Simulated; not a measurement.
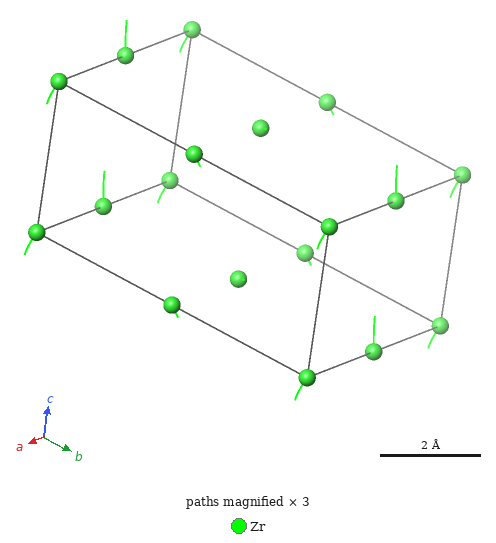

First-principles dynamics of a 4-atom cell of Zr (set up in Im-3m), 45 fs long. Lines trace each atom's path, in the colour of its element; spheres stand at the starting positions. The excursions are magnified 3 times. Seen slightly off an axis in the simulation cell.

All numbers below come from DFT, PBE, all-electron LAPW, scalar-relativistic. Run with plane-wave cutoff 192 eV; k-point mesh 4 × 4 × 7; Fermi-Dirac smearing 0.08 eV; constant energy (NVE); velocities drawn for 1200 K; time step 1.5 fs.

Question: How do the atoms move?

Answer: In the second half of the run the atoms are, in the root-mean-square, this far from where they began (common drift taken out): Zr 0.16 Å. The run lasts only 45 fs, too short to tell vibration from diffusion. Over the second half the temperature averages 895 K (spread ±121 K). The potential energy still changes at the end, so equilibrium isn't shown. The potential energy in the second half lies on average 29.7 meV per atom above the first frame. The mean pressure there is 1.9 GPa. The total energy stays between −0.0058 and 0.0093 meV per atom of its start. A straight-line fit has a slope that amounts to +0.0035 meV per atom over 45 fs (under 0.1 % of the mean kinetic energy), and the ripple about it is under 0.1 % of the kinetic energy's fluctuation. With a drift under 2 % and a ripple under 7 %, the integration is accurate.

The run behind this (4 atoms in its input) took 23 min of wall time on 2 threads of Intel Xeon Platinum 8259CL (Skylake/Cascade Lake), with a peak memory of 0.76 GiB. Launch command: `dft run input.yaml --threads 2 --pin off --max-ram 4096MiB --backend cpu --events-out ev --progress --plain --runs-dir out`. The host was shared, so the time is rough. The program was a development build.
